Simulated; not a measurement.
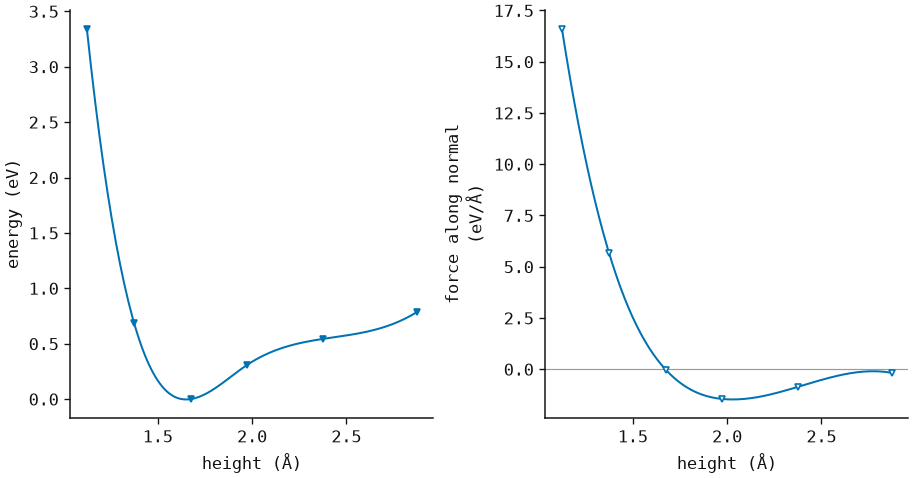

The plot gives the computed energy and force along normal against height for Ni lifted off a slab of content C₂₄.

Cell as given: a = 4.930 Å, b = 4.930 Å, c = 25.699 Å, α = 90.00°, β = 90.00°, γ = 120.00°; 25 atoms.

Method: energy and normal force of an adatom against its height over the highest atom of the given rigid slab, above the lowest point of a coarse grid of places, energies count from that point, plane waves with PAW datasets, Γ-centred k mesh. Level: PBE with D3(BJ), collinear spin.

wave cutoff 420 eV; k mesh 6×6×1; occupations Gaussian; smearing width 0.05 eV; boundary dipole corrected; adsorbate Ni.

Q: Where does the curve of the energy have its lowest point?

A: The lowest computed point is at height 1.674 Å (0.000 eV).

Q: What does the force along normal do across the range?

A: It goes from 16.6 eV/Å at height 1.124 Å to −0.2 eV/Å at 2.874 Å, not monotonically, with a low of −1.4 eV/Å at 1.974 Å, and changes sign near 1.67 Å.

Caveats: a crossing between the sampled k points may be missed; atoms far too close; starting moments lost; xc potential rough in thin density.

Wall-clock times with 25 atoms in the input: PBE+D3(BJ) single point (5 runs), 63 s to 12 min each; PBE+D3(BJ) relaxation, 5.5 min. They ran on 4 threads of Arm Neoverse V2. This isn't a like-for-like benchmark. The hosts were shared, and the program was a development build.
